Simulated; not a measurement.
```cif
data_structure
_symmetry_space_group_name_H-M 'P 1'
_symmetry_Int_Tables_number 1
_cell_length_a 5.0682
_cell_length_b 5.7233
_cell_length_c 3.2442
_cell_angle_alpha 90.000
_cell_angle_beta 99.161
_cell_angle_gamma 90.000
_cell_volume 92.90
loop_
_atom_site_label
_atom_site_type_symbol
_atom_site_fract_x
_atom_site_fract_y
_atom_site_fract_z
_atom_site_occupancy
Na1 Na 0.00000 0.73725 0.50000 1
Na2 Na 0.50000 0.23725 0.50000 1
H1 H 0.00000 0.09832 0.00000 1
H2 H 0.50000 0.59832 0.00000 1
F1 F 0.20331 0.08017 0.89062 1
F2 F 0.70331 0.58017 0.89062 1
F3 F 0.29669 0.58017 0.10938 1
F4 F 0.79669 0.08017 0.10938 1
```

Space group C2; the calculation finds a residual pressure of about −3 GPa at this fixed cell. The cell comes from a database of computed structures, not from a measurement.

Theory: DFT r2SCAN, scalar-relativistic, plane waves, PAW.

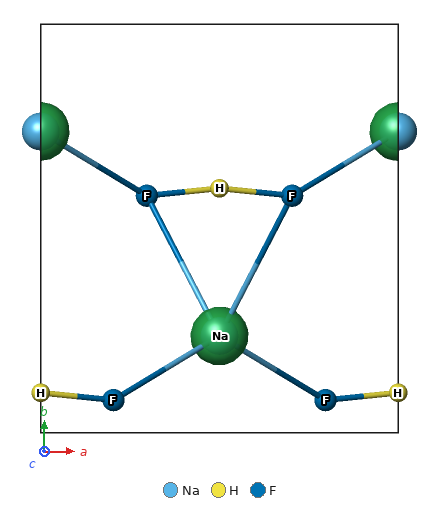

NaHF2. Density of the Kohn–Sham states from −19.79 to −19.51 eV about the valence-band maximum (a separate group of bands (semicore or deep states)), scaled to one electron a cell: green surface at 1 1/Å³, in the conventional cell seen along the c axis.

In a PAW calculation such maps are meaningful between the atoms, not at the nuclei.

**Which atoms and orbitals make up these states?**

Löwdin projections on the PAW files' atomic orbitals give Na 2p (over 95 %). In space (atomic cells sized by Bader volumes) the density divides as Na about 95 %, F little and H little. It nearly vanishes midway along the shortest F–Na contact. The group holds 6 electrons when full, in the cell of the calculation (4 atoms). Little of the density lies between the atoms' surroundings.

Run time: 10 s on 1 thread of Intel(R) Xeon(R) 6975P-C (Granite Rapids) (shared host), peak memory 0.68 GiB.
